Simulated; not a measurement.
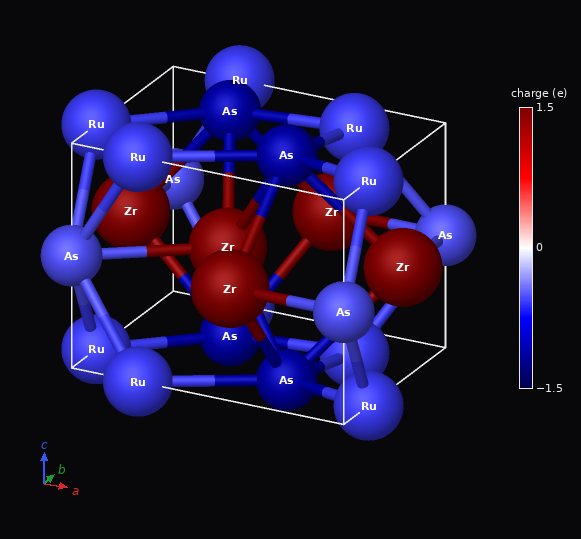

A ball-and-stick rendering, viewed slightly off an axis. The frame is the simulation cell; atoms at its boundary are shown with their periodic copies. The atoms of this ZrAsRu cell are coloured by their Bader charge.

Calculation details: DFT PBEsol, scalar-relativistic, plane waves, PAW; E_cut = 420 eV, a 6×6×10 k-point grid, Gaussian smearing of 0.1 eV, no spin polarisation.

Q: Summarise the charge transfer.

A: Most positive: Zr; most negative: As. Charges: about Zr +1.5 e; As -1.1 to -0.5 e; Ru -0.6 e.

Provenance: a structure listed in the Materials Project. Earlier steps of the study may have refined or changed the cell and positions. The program was used for an electronic-structure calculation on it.

At this level of theory the cell isn't at rest (stretched, at -6 GPa), so its distances can differ from those at equilibrium, the more so the softer the solid.

Run time: the PBEsol single point behind this (9 atoms in its input) took 2.8 min on 2 threads of Arm Neoverse V2, with a peak memory of 1.2 GiB. The host was shared, and the program was a development build.
